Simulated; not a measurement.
# Run report: Cs, single-point calculation

Cs (8 atoms in the cell), computed with DFT PBE, scalar-relativistic, plane waves, PAW, no spin polarisation.

The structure derives from a Materials Project entry. Figures and captions count atoms from 1; the log counts them from 0 in places.

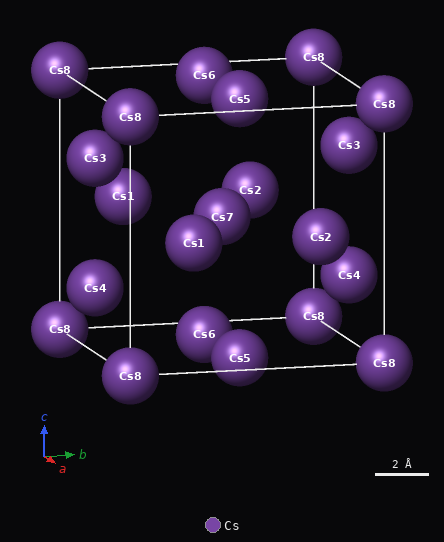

The structure (spheres-only view of the cell of the calculation, seen slightly off an axis; atoms are numbered from 1 in the order of the input).

### Input
```yaml
crystal:
  lattice:
    - [9.96463252, 0.0, 0.0]
    - [0.0, 9.96463252, 0.0]
    - [0.0, 0.0, 9.96463252]
  atoms:
    - { symbol: Cs, position: [0.0, 0.25, 0.5] }
    - { symbol: Cs, position: [0.0, 0.75, 0.5] }
    - { symbol: Cs, position: [0.5, 0.0, 0.75] }
    - { symbol: Cs, position: [0.5, 0.0, 0.25] }
    - { symbol: Cs, position: [0.75, 0.5, 0.0] }
    - { symbol: Cs, position: [0.25, 0.5, 0.0] }
    - { symbol: Cs, position: [0.5, 0.5, 0.5] }
    - { symbol: Cs, position: [0.0, 0.0, 0.0] }
basis:
  ecutwfc: 500
  fft_grid_basis: typed
kpoints:
  mp_grid: { grid: [4, 4, 4] }
hamiltonian:
  xc: pbe
  pseudopotentials: { kind: paw }
scf:
  occupations: { method: gaussian, width: 0.05 }
  n_extra_bands: 8
output:
  forces: true
  stress: false
  eigenvalues: true
  bader: false
  write_density: false
  volumetric_format: npy
  band_densities:
    - { e_range: [-0.25, 0.25] }
    - { e_range: [-1.2, 0.0] }
    - { e_range: [-10.82, -10.58] }
    - { e_range: [-23.91, -23.84] }
  dos:
    e_range: [-30, 8]
    de: 0.02
    method: { smearing: { sigma: 0.03, scheme: gaussian } }
    projected: { site_lists: { Cs: [Cs] } }
checkpoint:
  read: start.run
  write: ck
  compress: false
  write_wavefunctions: false
  write_every: 100000
```

Run on 2 threads of Arm Neoverse N1, 98 GiB of memory available, shared host.

Launched with:
```bash
dft run input.yaml --threads 2 --pin off --max-ram 4096MiB --backend cpu --events-out ev --progress --plain --runs-dir out
```

### The program's output
```
scf.n_extra_bands = 8 over 36 filled bands (N_el = 72.0): the run solves 44 bands
Engine: dft, aarch64-unknown-linux-gnu
Pseudopotentials: kind: paw
Pseudopotential: Cs, paw, valence charge 9, recommended cutoff 420 eV (normal), Cs.paw
Functional definition: PBE
  parameter kappa = 0.804
  parameter beta = 0.06672455060314922
  exchange = pbe_x(kappa = kappa, mu = beta*pi^2/3)
  correlation = pbe_c(beta = beta)
Crystal: 8 atoms, lattice volume = 989.427 Å³
Basis set: ecut = 500 eV, 25269 PW (Γ), exchange–correlation on 150×150×150 points (8 copies of the dense FFT grid, shifted against one another)
Bands: 44, of which v1, the nominal top of the filled ones, is band 36 counted from 1 (35 counted from 0)
Symmetry: 48 space group operations
Space group: Pm-3n (ITA 223), of the structure as read, at distance tolerance 1.0e-4 Å
k-points: 10 of 64
Non-local potential: Cs, projectors of the file, l = 0: 3, l = 1: 2, l = 2: 2, l = 3: 2
PAW form: soft (Blöchl's): semilocal exchange-correlation on the pseudo side does not see the compensation charge
PAW one-centre angular grid: Cs, 194 points (default); XC on 64 Gauss nodes
Initial density: read from a saved state, or passed on in memory by an earlier SCF of this step, an earlier step, the calling program or the single point that the run made first
Stability of the state it starts from, as read at its close in the unpolarized treatment: not read negative (Ritz values of 1 − χ₀K, real part plus size of imaginary part, from 0.90 to 0.91, by its mixing steps under the symmetry group of the SCF that read it)
Initial wavefunctions: pseudopotential atomic-orbital guess
Functional: x = pbe(κ = 0.804, μ = 0.2195149727645171), c = pbe(β = 0.06672455060314922)
iter 1 solved again at ethr=4.60e-7 eV; its pass at ethr=3.10e-3 eV (dr2=3.31e-4 eV) is discarded
SCF iter   1: F=—  HF=-45366.057376 eV  |F-HF|=—  |Δ(HF+E_count)|=         —  Δρ=1.21e-6  dr2=5.84e-8  ethr=4.60e-7  ⟨swp⟩=7.1  Hψ=3918  notcnv=0
eigensolver tolerance schedule: the retry pair's looser diagonalisation over-reported the residual by 5666.18 of it (diagonalisation noise at 5.29 of the residual, at the tolerance the schedule requests for it); recorded, not acted on — ethr = c·dr2/N_el stays at c = 1.0e-1
preconditioner: auto → Resta (q_TF=auto, 1.763 Å⁻¹)  ε∞=8.3  [insulator: Δε(μ)=0.053 eV  Ē_g=1.239 eV  σ=0.050 eV  W_gap=0.53  n_scr=80 (ndim 8)  ℏωp=3.3 eV  f_vac=0.000  D(μ)=5.83/eV (n_scr^D=18)  ε∞_Penn≈8.3]
SCF iter   2: F=—  HF=-45366.057010 eV  |F-HF|=—  |Δ(HF+E_count)|=   3.65e-4  Δρ=8.17e-7  dr2=2.85e-8  ethr=8.12e-11  ⟨swp⟩=15.2  Hψ=2466  notcnv=0
SCF iter   3: F=-45366.057010 eV  HF=-45366.057010 eV  |F-HF|=9.46e-11  |Δ(HF+E_count)|=  7.71e-10  Δρ=2.85e-7  dr2=3.10e-9  ethr=3.96e-11  ⟨swp⟩=3.0  Hψ=1322  notcnv=0
SCF 1 converged in 3 iterations: F = -45366.057010 eV  dr2 = 3.10e-9
  greatest PAW one-centre occupation: 0.930 electrons in one spin orbital (limit 2), on the Cs atom at site 7 (counted from 0), in its partial waves of l = 0
NSCF: frozen V_eff on 2 k-points
SCF converged after 3 iterations
Free energy (F): -45366.057010 eV
Harris-Foulkes:  -45366.057010 eV  (|F-HF|=9.46e-11)
Internal energy: -45366.049728 eV  (E = F + TS)
E sigma→0 (E₀):  -45366.053369 eV
Entropy (-TS):   -0.007282 eV (-0.910 meV/atom)
Fermi energy:    1.902073 eV
--- Per-component energies (eV) ---
  E_band       = -761.891548
  E_kinetic    = 1124.775361
  E_local      = -3268.981981  (includes V_loc(G=0)·N_el)
  E_nonlocal   = 241.620230
  E_hartree    = 1151.215840
  E_xc         = -1382.181219
  E_vxc        = -995.214842  (∫ρ·V_xc dr)
  E_paw        = -40534.024081  (= ΣΔE_a)
  E_vpaw       = -166.520528  (= ΣTr[D̂ρ^β])
  E_aug_tail   = -0.000002  (compensation charges beyond the density's cutoff)
  E_ewald      = -2698.473876
  E_smearing   = -0.007282  (= −TS)
  E_closure    = 0.000000  (closes the sum)
  Σ components = -45366.057010   (vs F -45366.057010, Δ=0.00e0)
--- Forces (eV/Å), atoms counted from 1 ---
  atom   1  Cs    -0.00000000     0.00000000     0.00000000
  atom   2  Cs     0.00000000    -0.00000000    -0.00000000
  atom   3  Cs    -0.00000000     0.00000000     0.00000000
  atom   4  Cs    -0.00000000     0.00000000     0.00000000
  atom   5  Cs    -0.00000000     0.00000000     0.00000000
  atom   6  Cs    -0.00000000    -0.00000000     0.00000000
  atom   7  Cs     0.00000000    -0.00000000     0.00000000
  atom   8  Cs     0.00000000    -0.00000000     0.00000000
  max |Σ_I F_I| component: 6.51e-19 eV/Å
--- Band table (eV; the first three rows and the last of 10) ---
  k-point 0: bands = ["-21.9767", "-21.9750", "-21.9750", "-21.9683", "-21.9683", "-21.9683", "-21.9667", "-21.9661", "-8.8838", "-8.8838", "-8.8721", "-8.8180", "-8.8180", "-8.8180", "-8.7956", "-8.7956", "-8.7956", "-8.7617", "-8.7617", "-8.7617", "-8.7537", "-8.7537", "-8.7537", "-8.7447", "-8.7447", "-8.7447", "-8.7409", "-8.7409", "-8.7409", "-8.7105", "-8.7105", "-8.7105", "0.3256", "1.8167", "1.8167", "1.8672", "2.2013", "2.2013", "2.2013", "2.8532", "2.8532", "2.8532", "2.8752", "2.8752"]
  k-point 1: bands = ["-21.9763", "-21.9751", "-21.9742", "-21.9694", "-21.9683", "-21.9683", "-21.9666", "-21.9662", "-8.8846", "-8.8797", "-8.8553", "-8.8167", "-8.8167", "-8.8064", "-8.7991", "-8.7991", "-8.7865", "-8.7618", "-8.7618", "-8.7605", "-8.7564", "-8.7564", "-8.7549", "-8.7533", "-8.7507", "-8.7406", "-8.7406", "-8.7396", "-8.7396", "-8.7349", "-8.7109", "-8.7109", "0.4527", "1.3462", "1.9203", "1.9285", "2.2164", "2.2164", "2.6303", "2.6303", "2.6421", "2.6906", "2.7780", "2.9210"]
  k-point 2: bands = ["-21.9755", "-21.9755", "-21.9719", "-21.9719", "-21.9683", "-21.9683", "-21.9664", "-21.9664", "-8.8833", "-8.8833", "-8.8155", "-8.8155", "-8.8016", "-8.8016", "-8.7987", "-8.7987", "-8.7783", "-8.7783", "-8.7663", "-8.7663", "-8.7659", "-8.7659", "-8.7577", "-8.7577", "-8.7544", "-8.7544", "-8.7389", "-8.7389", "-8.7374", "-8.7374", "-8.7113", "-8.7113", "0.8131", "0.8131", "2.0636", "2.0636", "2.2358", "2.2358", "2.4877", "2.4877", "2.5331", "2.5331", "3.0281", "3.0281"]
  k-point 9: bands = ["-21.9718", "-21.9718", "-21.9718", "-21.9718", "-21.9718", "-21.9718", "-21.9667", "-21.9667", "-8.8126", "-8.8126", "-8.8126", "-8.8126", "-8.8126", "-8.8126", "-8.7833", "-8.7833", "-8.7735", "-8.7735", "-8.7735", "-8.7735", "-8.7735", "-8.7735", "-8.7592", "-8.7592", "-8.7592", "-8.7592", "-8.7509", "-8.7509", "-8.7509", "-8.7509", "-8.7509", "-8.7509", "1.6561", "1.6561", "1.6628", "1.6628", "1.6628", "1.6628", "1.6628", "1.6628", "3.2638", "3.2638", "3.2638", "3.2638"]
--- Band densities, each state counted as filled ---
  window                                       electrons  max residual (eV)  cut levels
  e_range: [-0.25, 0.25]                        4.656250             9.6e-5           0
  e_range: [-1.2, 0]                            7.093750             2.3e-6           0
  e_range: [-10.82, -10.58]                    48.000000             1.6e-6           0
  e_range: [-23.91, -23.84]                    16.000000             1.8e-6           0
```

### Key numbers

- outcome: converged
- space group (tolerance 0.01 Å): Pm-3n (223)
- electrons treated: 72
- free energy: −45366.0570 eV
- Fermi energy: 1.902 eV
- gap on the k-point mesh: none (metallic)
- largest force (length of the vector): under 0.001 eV/Å
- wall time: 66 s (CPU time 2.2 min)
- peak memory: 1.4 GiB
